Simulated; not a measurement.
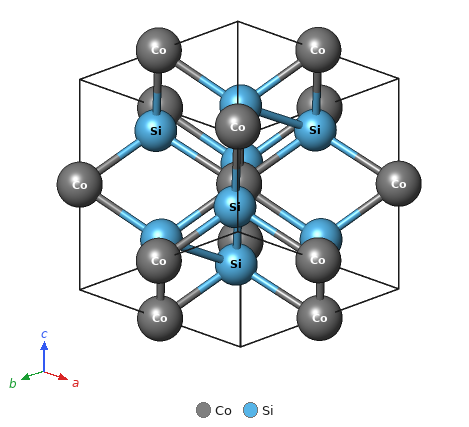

Structure drawing (ball-and-stick), viewed from a general direction. The edges of the drawn cell (a repeat of the simulation cell) are marked.

The structure is one of CoSi2. Apart from translations it has no symmetry (space group P1). It is a distorted form of a face-centred cubic structure, space group Fm-3m (No. 225) within 0.60 Å: fluorite (CaF₂ type). Cell content: 4 Co, 8 Si, that is 4 formula units.

Starting structure: a structure as deposited in the Crystallography Open Database. Earlier steps of the study may have refined or changed the cell and positions. It was set up as input for a calculation with the program.

Timing: the PBEsol single point behind this (3 atoms in its input) lasted 0.02 s of wall time on one thread (processor not recorded). The program was a development build.
